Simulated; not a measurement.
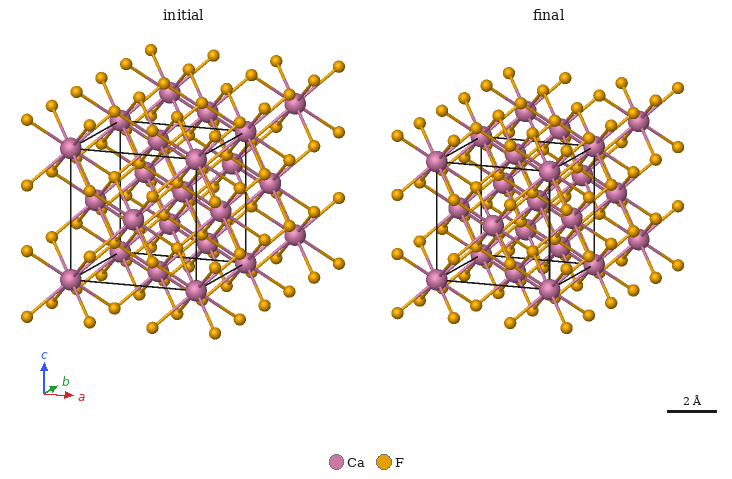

The structure of crystalline CaF2 (set up in Fm-3m) before (left) and after (right) a relaxation, at one scale.

The picture is a ball-and-stick view of the conventional cell (4 times the calculation's cell), repeated 1 × 2 × 1 with one cell outlined, seen slightly off an axis. Lengths and directions refer to the drawn axes.

Case: relaxed at 50 GPa.

Theory: DFT PBE, scalar-relativistic, plane waves, PAW. (plane-wave cutoff 420 eV; k-point mesh 8 × 8 × 8; occupations fixed; target pressure 50 GPa; no spin polarisation; cell and atoms relaxed; force threshold 0.001 eV/Å; at most 60 steps)

**Describe what moved and what it gained.**

Over 7 accepted moves (10 points after the start) the energy rises by 1.328 eV per cell of the calculation. With the target pressure of 50 GPa, the enthalpy E + pV changes by −2.219 eV per cell of the calculation. All forces vanish by symmetry, so only the cell relaxes. The pressure goes from 0.00 to 50.00 GPa. The SCF was repeated 3 times at an unchanged geometry on a basis and grid sized afresh for the cell, which shifted the energy by 8.7 meV per cell of the calculation at most. No atom moves by more than 0.005 Å relative to the cell. The volume changes by −27.2 %, with a = b = c 5.511 → 4.958 Å (−10.0 %). Some distances before and after: Ca–Ca 3.897 → 3.506 Å, Ca–F 2.386 → 2.147 Å. The space group stays Fm-3m (No. 225).

Time and hardware: a run of the PBE cell relaxation behind this (3 atoms in its input) took 37 s on one thread of Intel Xeon at 2.5 GHz (Skylake/Cascade Lake), with a peak memory of 0.32 GiB. Command: `dft run input.yaml --threads 1 --pin off --max-ram 3072MiB --backend cpu --events-out ev --progress --plain --runs-dir out`. The host was shared, so the time is rough. The program was a development build.
